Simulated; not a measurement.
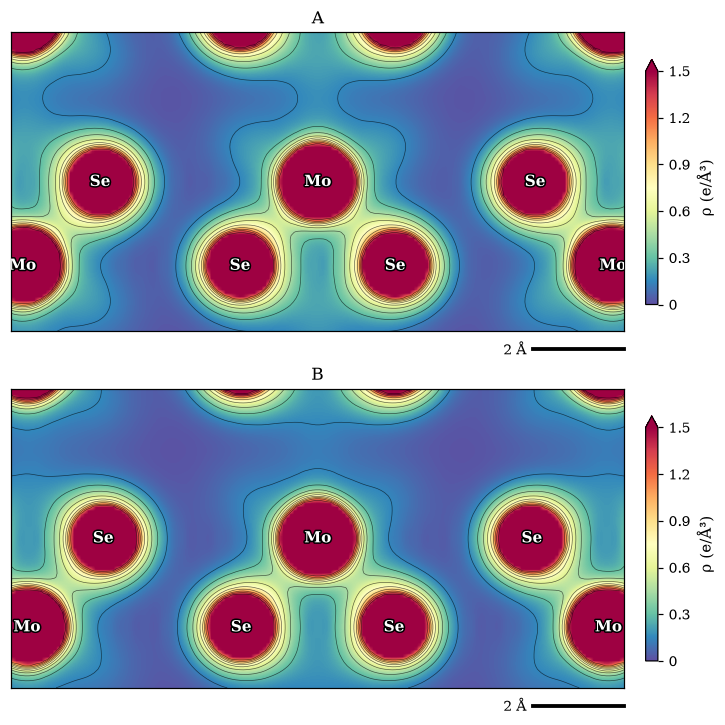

MoSe2. The valence pseudo-density of two cells that differ in size and shape, on the (110) plane of each (indices in the axes of the calculation cell), at one length scale and on one colour scale: B has 20.9 Å³ an atom and A 18.8.

Method: DFT PBE+D3(BJ), scalar-relativistic, plane waves, PAW.

The larger cell:

```xyz
6
Lattice="3.3753 0.0000 0.0000 -1.6877 2.9231 0.0000 0.0000 0.0000 12.7339" Properties=species:S:1:pos:R:3 pbc="T T T"
Mo    1.6877    0.9744    3.1840
Mo    0.0000    1.9487    9.5499
Se    0.0000    1.9487    4.8580
Se    1.6877    0.9744   11.2240
Se    0.0000    1.9487    1.5099
Se    1.6877    0.9744    7.8759
```

The smaller cell: a = 3.179 Å, b = 3.179 Å, c = 12.925 Å, α = 90.00°, β = 90.00°, γ = 120.00°.

> What does the compression do to the bonding and the properties?

From the larger cell to the smaller, the shortest Mo–Se contact goes from 2.57 to 2.50 Å, and the density at its midpoint from 0.5 to 0.55 e/Å³; the pressure goes from −6 to 6 GPa; the Kohn–Sham gap goes from 0.74 eV to 0.92 eV.

Cost: of two timed runs behind this (PBE+D3(BJ) single point; inputs of 6 atoms), the shorter took 8.6 s of wall time and the longer 10 s, on 2 threads of Intel Xeon at 2.7 GHz. The hosts were shared with other jobs. The program was a development build.
